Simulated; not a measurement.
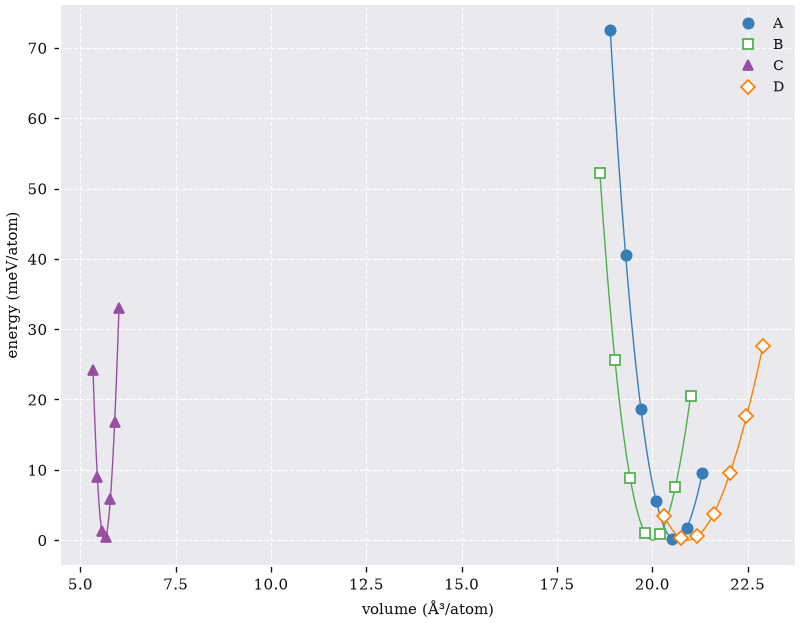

The plot gives the computed energy against volume, with one curve for each compound, for C, Cd, SbPt and SnPt (all in space group P6_3/mmc (No. 194)). The labels are replaced by letters.

Computed with an electronic-structure code: all-electron LAPW DFT, no spin polarisation; energies at scaled volumes of the given cell, shape and fractions fixed, counted from the fit's minimum, third-order Birch-Murnaghan fit. Level: PBEsol.

occupations Fermi–Dirac; smearing width 0.05 eV; potentials all electron LAPW, scalar relativistic.

> Which letter stands for which compound?

A: SbPt; B: SnPt; C: C; D: Cd.

Keep in mind: spin-orbit coupling left out, heavy elements (SbPt, SnPt); shape and atomic fractions are frozen while scaling, which makes layered, chain and framework solids too stiff.

Time and hardware: 4 timed runs behind this (PBEsol equation of state) needed 42 s to 3.4 min of wall time each, on 2 threads of various AMD EPYC, Arm Neoverse and Intel Xeon processors. Shared hosts; development build.
